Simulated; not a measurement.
**RbBH$_{4}$: density, localisation and related maps**

```
CELL_PARAMETERS angstrom
3.78495 0.00000 3.78495
-3.78495 0.00000 3.78495
0.00000 -6.70996 0.00000
ATOMIC_POSITIONS crystal
Rb 0.00000 0.00000 0.00000
Rb 0.50000 0.50000 0.50000
B 0.00000 0.00000 0.50000
B 0.50000 0.50000 0.00000
H 0.20219 0.00000 0.39890
H 0.70219 0.50000 0.89890
H 0.00000 0.79781 0.60110
H 0.50000 0.29781 0.10110
H 0.00000 0.20219 0.60110
H 0.50000 0.70219 0.10110
H 0.29781 0.50000 0.89890
H 0.79781 0.00000 0.39890
```

Space group I-4m2; a cell that goes back to a database of computed crystals (as listed there, or changed since), not necessarily the ambient phase; not relaxed (largest force 0.8 eV/Å); computed pressure about −3 GPa in this cell.

Computed with DFT PBE, scalar-relativistic, plane waves, PAW.

Core electrons are frozen (PAW), and the valence fields are smoothed inside the atomic spheres.

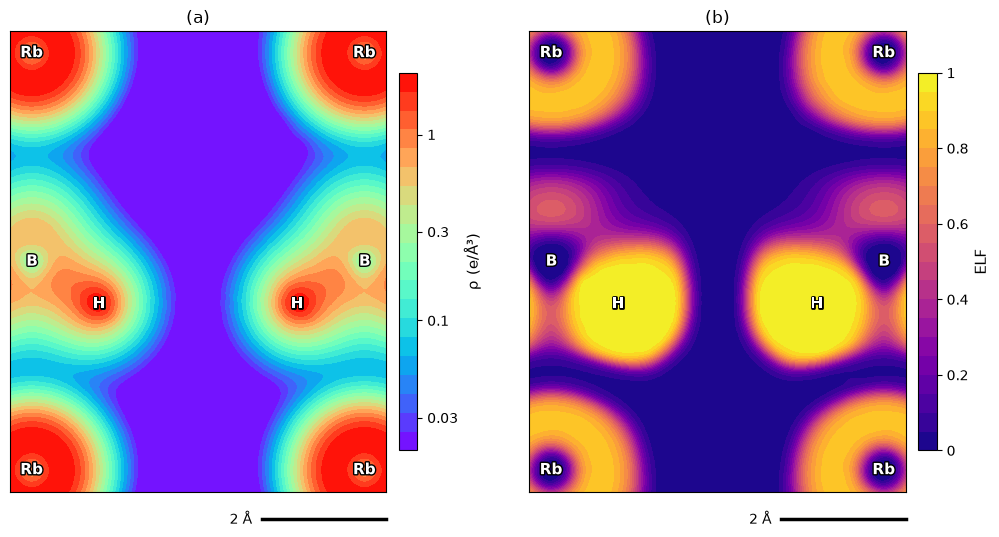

Figure 1. (a) valence charge density (pseudo); (b) electron localisation function on the (010) plane of the conventional cell.

Question: Read the bonding off the picture.

Answer:
- The section cuts through Rb, B and H sites.
- B–H (1.28 Å): ρ at the midpoint is about 0.99 e/Å³; the ELF climbs to about 1 towards the hydrogen, as it does in any bond to H.
- Rb–H (2.89 Å): ρ at the midpoint is about 0.09 e/Å³; the ELF climbs to about 1 towards the hydrogen.
- The density dies away to nearly zero in the voids.
- The features right at Rb lie inside the PAW spheres, where the map follows smoothed inner orbitals and isn't to be read closely.

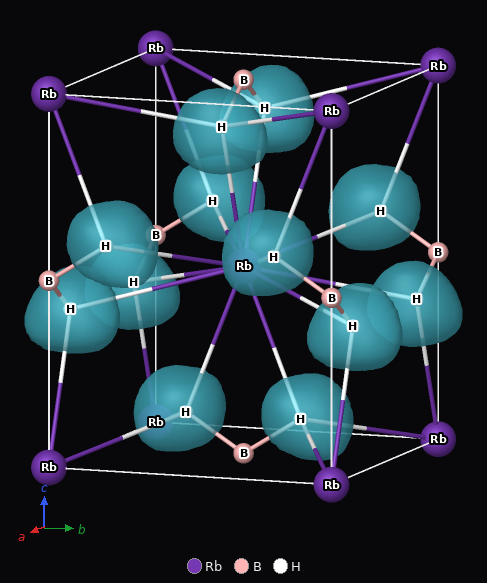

Figure 2. Isosurface of the electron localisation function at 0.9 (cyan), seen slightly off an axis. Only the valence region is drawn (cores and ρ < 0.01 e/Å³ removed). Sticks mark near contacts.

Question: Describe the localisation domains.

Answer: At this value the surface marks out eight regions around hydrogen nuclei, counted in one cell of 12 atoms. Any copies at cell faces, edges or corners count once.

Question: Does the calculation make it a metal, or give it a gap?

Answer: It is gapped, with a Kohn–Sham gap of 5.2 eV at the computed k-points, an upper bound to the gap of this method.

Run time: the PBE single point behind this (6 atoms in its input) took 7.9 s on one thread of Arm Neoverse V1, with a peak memory of 0.34 GiB. Command: `dft run input.yaml --threads 1 --pin off --max-ram 2048MiB --backend cpu --events-out ev --progress --plain --runs-dir out`. The host was shared with other jobs. The program was a development build.
